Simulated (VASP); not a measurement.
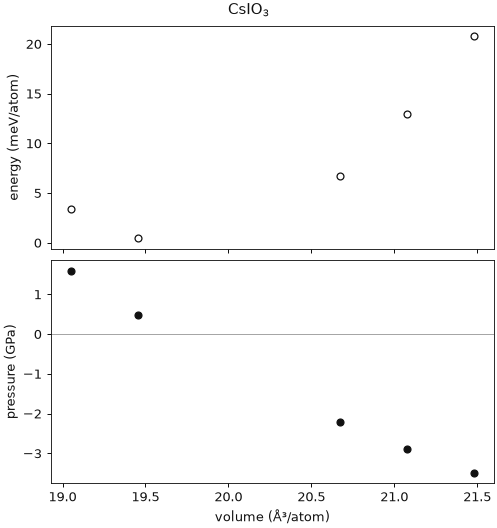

The picture above shows the energy and pressure against volume for CsIO₃, space group Pm-3m (No. 221).

Cell as given: a = 4.662 Å, b = 4.662 Å, c = 4.662 Å, α = 90.00°, β = 90.00°, γ = 90.00°; 5 atoms.

How it was computed, with VASP 6.6.1: plane-wave DFT, no spin polarisation; energies at scaled volumes of the given cell, shape and fractions fixed, counted from the fit's minimum, third-order Birch-Murnaghan fit. Level: PBE.

k mesh 6×6×6; occupations Fermi–Dirac; smearing width 0.05 eV; potentials VASP PAW PBE potentials, recommended; wave cutoff 520 eV.

The points at volume 19.86 Å³/atom and 20.27 Å³/atom are left out of the plot. What values does the calculation give there?

```json
{"volume (Å³/atom)": "19.86", "energy (meV/atom)": "0.22", "pressure (GPa)": "-0.53"}
{"volume (Å³/atom)": "20.27", "energy (meV/atom)": "2.42", "pressure (GPa)": "-1.42"}
```

Wall times with 5 atoms in the input: PBE equation of state (7 runs), 70 s to 9.9 min each; PBE single point, 98 s. They ran on one MPI rank of Intel Xeon Platinum 8375C (Ice Lake). Each time covers all that its run computed. The hosts were shared with other jobs, which can slow a run.
